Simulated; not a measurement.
System: LuSb.

```
Lu Sb
1.0
     6.07866    0.00000    0.00000
     0.00000    6.07866    0.00000
     0.00000    0.00000    6.07866
Lu Sb
4 4
Cartesian
  0.0000 0.0000 0.0000
  3.0393 3.0393 0.0000
  3.0393 0.0000 3.0393
  0.0000 3.0393 3.0393
  3.0393 0.0000 0.0000
  0.0000 3.0393 0.0000
  0.0000 0.0000 3.0393
  3.0393 3.0393 3.0393
```

Space group Fm-3m; a cell that goes back to a database of computed crystals (as listed there, or changed since), not necessarily the ambient phase; computed pressure about −2 GPa in this cell.

Theory: Kohn-Sham DFT of a periodic cell, PBEsol, built-in PAW.

### What can the converged valence pseudo-density and electron localisation function tell about the bonding?

Lu–Sb (3.04 Å): the density is about 0.24 e/Å³ at the midpoint; the ELF peaks at about 0.65 in the valence shell of Sb, 1.3 Å from its nucleus, and is about 0.45 at the midpoint.

### Does the calculation make it a metal, or give it a gap?

It is gapless in this calculation (a metal or semimetal).

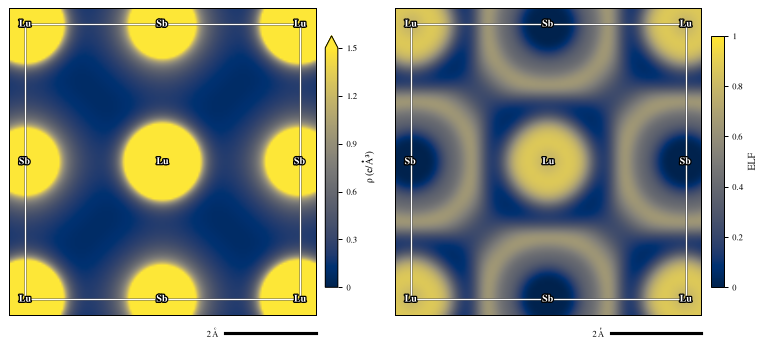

Computed valence pseudo-density and electron localisation function on the (100) plane of the conventional cell, in this order. 

Time and hardware: the run behind this (2 atoms in its input) took 2.4 s of wall time on 2 threads of Arm Neoverse V1, with a peak memory of 0.33 GiB. The command was `dft run input.yaml --threads 2 --pin off --max-ram 5632MiB --backend cpu --events-out ev --progress --plain --runs-dir out`. The host was shared, and the program was a development build.
